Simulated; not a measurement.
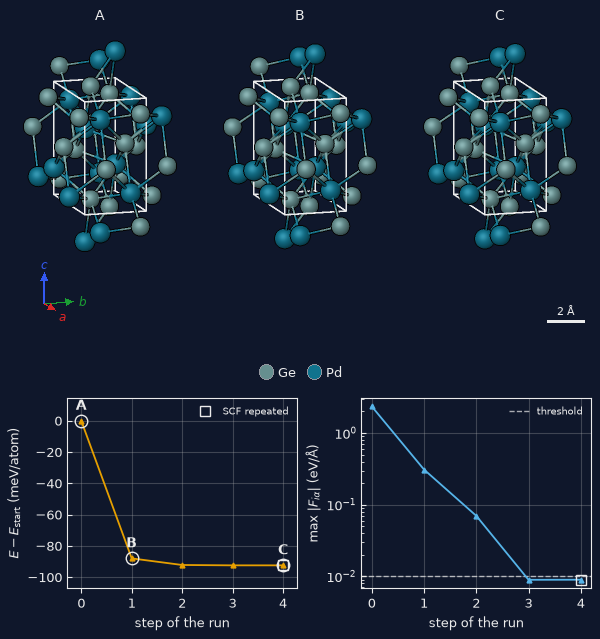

Frames of a relaxation of crystalline GePd (set up in Pnma), marked on the history of the run. A ball-and-stick model of the cell of the calculation, seen slightly off an axis.

Case: the database's cell, atoms relaxed.

Level of theory: DFT r2SCAN, scalar-relativistic, plane waves, PAW.

Input
```yaml
crystal:
  lattice:
    - [5.782, 0.0, 0.0]
    - [0.0, 3.481, 0.0]
    - [0.0, 0.0, 6.259]
  atoms:
    - { symbol: Ge, position: [0.81, 0.75, 0.575] }
    - { symbol: Ge, position: [0.19, 0.25, 0.425] }
    - { symbol: Ge, position: [0.69, 0.25, 0.075] }
    - { symbol: Ge, position: [0.31, 0.75, 0.925] }
    - { symbol: Pd, position: [0.995, 0.75, 0.166] }
    - { symbol: Pd, position: [0.005, 0.25, 0.834] }
    - { symbol: Pd, position: [0.505, 0.25, 0.666] }
    - { symbol: Pd, position: [0.495, 0.75, 0.334] }
basis:
  ecutwfc: 500
kpoints:
  mp_grid: { grid: [6, 10, 6] }
hamiltonian:
  xc: r2scan
scf:
  occupations: { method: gaussian, width: 0.1 }
output:
  forces: true
  stress: true
  eigenvalues: true
relax:
  adjacent_minimum: "off"
  f_tol: 0.01
  max_steps: 40
```

Launched with:
```bash
dft run input.yaml --threads 2 --pin off --max-ram 5120MiB --backend cpu --events-out ev --progress --plain --runs-dir out
```

**What happens along the run?**

The largest moves, 0.15 Å, are those of Pd5, Pd6, Pd7 and Pd8. Pd8 goes along −c. Largest moves by element: Pd 0.15 Å, Ge 0.03 Å. The lattice vectors keep their values. Some distances before and after: Pd5–Pd6 2.711 → 2.950 Å, Ge1–Pd5 2.774 → 2.623 Å, Ge1–Pd8 2.365 → 2.487 Å, Ge1–Pd6 2.632 → 2.526 Å. Bond angles that change, for instance: Pd8–Ge3–Pd8 82.8° → 87.1°, Ge1–Pd6–Ge1 82.8° → 87.1°, Ge1–Pd6–Ge4 152.6° → 156.9°. The space group stays Pnma (No. 62). The energy falls by 92.4 meV per atom in 3 accepted moves (4 points after the start). The largest force component goes from 2.4 to 0.009 eV/Å. 1 step only repeated the SCF at the same geometry. The run took 3.2 min on 2 threads of Oxide Virtual Turin-like Processor (Zen 5) (shared host), peak memory 1.3 GiB. From step 0 to 1: Pd atoms move most (0.16 Å), energy −87.9 meV per atom. From step 1 to 4: Ge atoms move most (0.04 Å), energy −4.4 meV per atom.

| step | E − E(0), meV/atom | largest force component, eV/Å | note |
| --- | --- | --- | --- |
| 0 | 0.00 | 2.3527 |  |
| 1 | -87.90 | 0.3095 |  |
| 2 | -92.12 | 0.0700 |  |
| 3 | -92.35 | 0.0090 |  |
| 4 | -92.35 | 0.0090 | same geometry, SCF repeated |
